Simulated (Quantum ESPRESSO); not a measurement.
# Energy of GaSe along an even scaling of the cell

System: GaSe (P6₃/mmc, 8 atoms in the cell).
Method: Kohn-Sham DFT of a periodic cell, PBEsol, GBRV 1.5 PBEsol, no spin polarisation (Quantum ESPRESSO 7.5).

The 7 runs differ only in the geometry, by an even scaling of the cell at fixed fractional positions. The structure derives from an entry of the Crystallography Open Database.

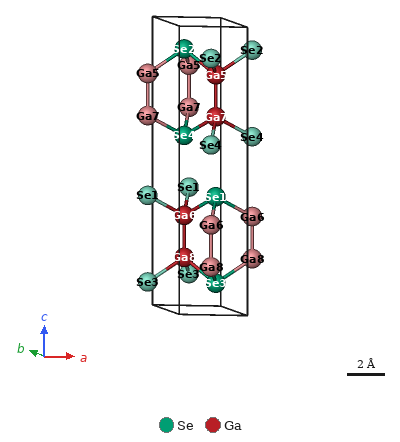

Figure 1. The structure of run 4 (ball-and-stick view of the cell of the calculation, seen slightly off an axis; neighbours outside the cell are drawn fainter; atoms are numbered from 1 in the order of the input). An atom can appear more than once, as a periodic image.

**Input of run 4**
```
&CONTROL
  calculation = 'scf'
  prefix = 'pwscf'
  outdir = './tmp'
  pseudo_dir = './pseudo'
  tstress = .true.
  disk_io = 'nowf'
/
&SYSTEM
  ibrav = 0
  nat = 8
  ntyp = 2
  ecutwfc = 56
  ecutrho = 448
  nbnd = 64
  occupations = 'smearing'
  smearing = 'fd'
  degauss = 0.00367493
/
&ELECTRONS
  conv_thr = 1.6d-09
  electron_maxstep = 120
  mixing_beta = 0.5
/
ATOMIC_SPECIES
Se    78.9710 se_pbesol_v1.uspp.F.UPF
Ga    69.7230 ga_pbesol_v1.4.uspp.F.UPF
CELL_PARAMETERS angstrom
   3.7420000000    0.0000000000    0.0000000000
  -1.8710000000    3.2406670610    0.0000000000
   0.0000000000    0.0000000000   15.9190000000
ATOMIC_POSITIONS crystal
Se     0.6666666667    0.3333333333    0.4000000000
Se     0.3333333333    0.6666666667    0.9000000000
Se     0.6666666667    0.3333333333    0.1000000000
Se     0.3333333333    0.6666666667    0.6000000000
Ga     0.6666666667    0.3333333333    0.8230000000
Ga     0.3333333333    0.6666666667    0.3230000000
Ga     0.6666666667    0.3333333333    0.6770000000
Ga     0.3333333333    0.6666666667    0.1770000000
K_POINTS automatic
6 6 1 0 0 0
```

Command:
```bash
OMP_NUM_THREADS=1 mpirun -n 2 pw.x -nk 2 -in pw.in > pw.out
```

Run 6 differs from it as follows:
```diff
-   3.7420000000    0.0000000000    0.0000000000
-  -1.8710000000    3.2406670610    0.0000000000
-   0.0000000000    0.0000000000   15.9190000000
+   3.7912424891    0.0000000000    0.0000000000
+  -1.8956212445    3.2833123075    0.0000000000
+   0.0000000000    0.0000000000   16.1284845494
```

**Results, with one run withheld**

| run | volume per atom (Å³) | free energy per atom, from the lowest run given (meV) | pressure (GPa) | gap on the mesh (eV) |
| --- | --- | --- | --- | --- |
| 1 | 22.683 | 20.63 | 4.56 | 1.05 |
| 2 | 23.165 | 9.29 | 2.94 | 1.12 |
| 3 | 23.648 | 2.57 | 1.48 | 1.17 |
| 4 | 24.130 | 0.00 | 0.17 | 1.10 |
| 5 | 24.613 | 1.14 | −1.00 | 1.02 |
| 6 | 25.096 | ? | ? | ? |
| 7 | 25.578 | 13.03 | −2.96 | 0.87 |

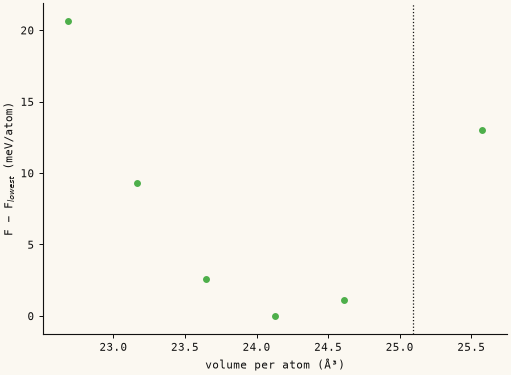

Figure 2. Free energy per atom of the runs given; the dotted line marks run 6.

What should run 6 give?

A cubic polynomial in V^(−2/3) (the Birch–Murnaghan form), fitted to the 6 runs given, misses them by under 0.01 meV per atom. With x = V^(−2/3) − 0.12039 Å⁻², it reads F = 0.55035 + 1326.1 x + 7.2591e+05 x² + 1.715e+06 x³ (meV per atom). At run 6 it gives 5.61 meV per atom, and the run itself gives 5.60. The slope of the fit gives a pressure −dF/dV of −1.99 GPa there, and the run prints −2.03 GPa. The fit has its minimum at 24.215 Å³ per atom, where V d²F/dV² gives 60.5 GPa. Cell shape and fractional positions are held, so this is the stiffness under even scaling; the relaxed bulk modulus wasn't computed and can be far lower in a crystal of layers, chains or molecules like this one. The gap on the mesh lies between 0.87 eV (run 7) and 1.17 eV (run 3); run 6 has 0.94 eV. These are gaps of this functional on this mesh, which can miss the band edges; they aren't the measured gap.

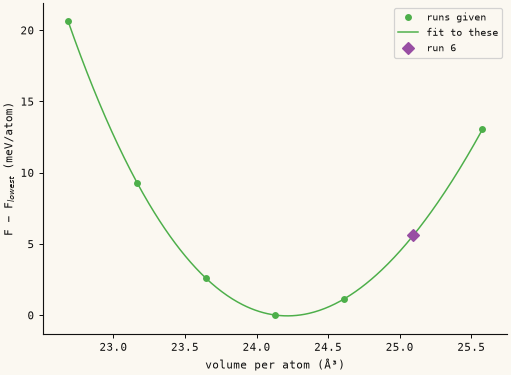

Figure 3. The fit and the withheld run.

**Some lines of the output (run 6)**
```
[...]
     total energy              =   -1833.29009403 Ry
     total energy              =   -1833.47723510 Ry
     total energy              =   -1833.49999484 Ry
     total energy              =   -1833.50030484 Ry
     total energy              =   -1833.50130436 Ry
     total energy              =   -1833.50135899 Ry
     total energy              =   -1833.50136061 Ry
     total energy              =   -1833.50136082 Ry
     total energy              =   -1833.50136084 Ry
     the Fermi energy is     6.6303 ev
!    total energy              =   -1833.50136084 Ry
     The total energy is F=E-TS. E is the sum of the following terms:
     Computing stress (Cartesian axis) and pressure
          total   stress  (Ry/bohr**3)                   (kbar)     P=      -20.30
```

Notes: Points of doubt noted for this run: coarse mesh.

Time and hardware: 7 timed runs behind this (PBEsol single point; inputs of 8 atoms) took 71 to 81 s of wall time each (median 79 s), on 2 MPI ranks of Intel Xeon Platinum 8488C (Sapphire Rapids). The hosts were shared with other jobs, which can slow a run.
